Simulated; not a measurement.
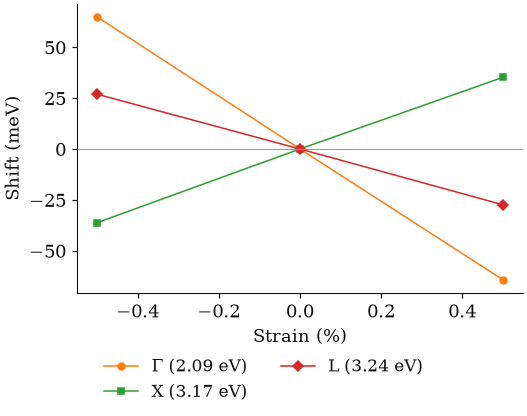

Shifts of the lowest conduction level at the points named, against the centre of the valence top at Γ (unstrained energies in the legend).

System: zincblende ZnS, space group F-43m (No. 216), 2 atoms in the primitive cell, in a cell relaxed beforehand; cubic a = 5.356 Å. Here all lengths are changed by ±0.5 %, and the atoms are carried along without relaxing. Method: PBEsol, built-in PAW set, no spin polarisation, no spin-orbit coupling, 8×8×8 k mesh, 420 eV cutoff, fixed occupations.

> How fast does each conduction level move?

For each 1 % of strain: −129 meV at Γ, +71 meV at X and −54 meV at L. Over dlnV = 3 % that gives deformation potentials of −4.3 eV at Γ, +2.4 eV at X and −1.8 eV at L, against the valence top.

The PAW data sets were made with another functional. LDA, GGA and most meta-GGA functionals understate gaps.

Run times: 3 timed runs behind this (inputs of 2 atoms) needed 2.7 s of wall time each, on one thread of Arm Neoverse V1. The hosts were shared with other jobs. The program was a development build.
